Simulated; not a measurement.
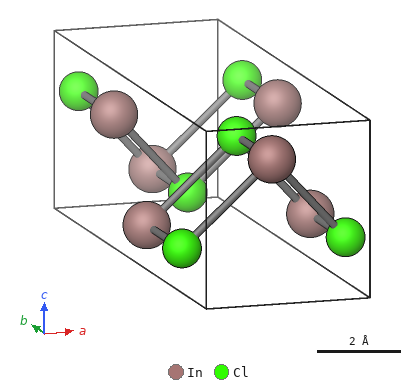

Shown here is a ball-and-stick view of the crystal, taken slightly off an axis. The conventional unit cell is drawn as a box.

Cell dimensions are a = 4.19 Å, b = 12.12 Å, c = 4.43 Å, α = 90.00°, β = 90.00°, γ = 90.00°.

Bonds shown: Cl–In up to 3.17 Å (cut-off distances).

Q: What is the formula unit?

A: InCl. The cell holds 4 In, 4 Cl, counting shared atoms by their share.

Q: What are the crystal system and the lattice centring?

A: Base-centred orthorhombic.

Q: Name the space group.

A: Cmcm (No. 63), with In on 4c and Cl on 4c.

It goes back to a structure listed in the Materials Project. Earlier steps of the study may have refined or changed the cell and positions. The program was used for an electronic-structure calculation on it.

Timing: the LDA single point behind this (4 atoms in its input) took 8.8 s of wall time on 2 threads of Intel Xeon Platinum 8259CL (Skylake/Cascade Lake), with a peak memory of 0.48 GiB. The host was shared, so the time is rough. The program was a development build.
